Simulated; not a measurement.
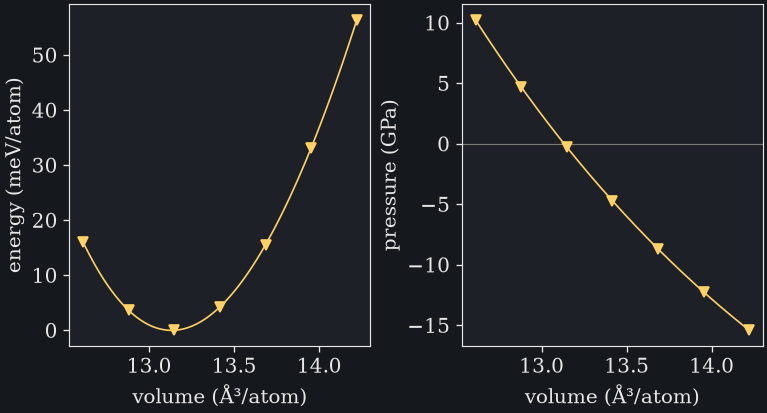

The figure shows the energy and pressure against volume for Si₂Mo, space group I4/mmm (No. 139).

Cell as given: a = 4.535 Å, b = 4.535 Å, c = 4.535 Å, α = 138.68°, β = 138.68°, γ = 59.86°; 3 atoms.

Computed with an electronic-structure code: plane-wave DFT, no spin polarisation; energies at scaled volumes of the given cell, shape and fractions fixed, counted from the fit's minimum, third-order Birch-Murnaghan fit. Level: r2SCAN with D3(BJ).

| setting | value |
| --- | --- |
| k mesh | 12×12×12 |
| occupations | Fermi–Dirac |
| smearing width | 0.05 eV |
| potentials | built-in PAW |
| wave cutoff | 500 eV |
| density cutoff | 2000 eV |

The numbers behind the figure:

```tsv
volume (Å³/atom)	energy (meV/atom)	pressure (GPa)
12.61	16.07	10.24
12.88	3.64	4.70
13.15	0.01	-0.27
13.42	4.25	-4.71
13.68	15.54	-8.69
13.95	33.13	-12.25
14.22	56.35	-15.42
```

Note: the atomic fractions, and in a volume scan the shape, are frozen while scaling, which makes layered, chain and framework solids too stiff.

Cost: the r2SCAN+D3(BJ) equation of state behind this (3 atoms in its input) needed 60 s (wall time) on 2 threads of Arm Neoverse V1. The host was shared, and the program was a development build.
